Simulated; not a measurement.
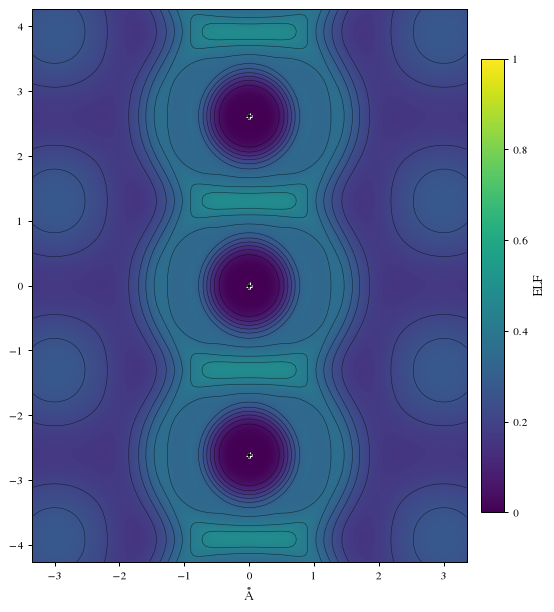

The ELF on a plane through atoms (crosses mark nuclei in the plane).

Method: DFT PBEsol, scalar-relativistic, plane waves, PAW.

Candidates:
A. Sn, a = 6.01 Å, b = 6.01 Å, c = 2.61 Å, α = 90.00°, β = 90.00°, γ = 120.00°. Space group R-3m; a cell that goes back to a database of computed crystals (as listed there, or changed since), not necessarily the ambient phase; computed pressure about 8 GPa in this cell.
B. P, a = 3.28 Å, b = 3.28 Å, c = 9.39 Å, α = 90.00°, β = 90.00°, γ = 120.00°. Space group R-3m; a structure from a database of computed crystals, not necessarily the ambient phase; changed on purpose from its base cell (strain -0.050 along x and y, +0.000 along z, atoms carried along); not relaxed (largest force 1.0 eV/Å); computed pressure about 11 GPa in this cell.

Which system is this?

Candidate A: Sn on the (100) plane of the conventional cell, which holds Sn. Sn–Sn (2.61 Å): the ELF is about 0.50 at the midpoint.

Of two timed runs behind this (PBEsol single point), the shorter took 21 s of wall time and the longer 26 s, on one thread of Arm Neoverse V1 or Intel Xeon at 2.5 GHz (Skylake/Cascade Lake). The hosts were shared, so the times are rough. The program was a development build.
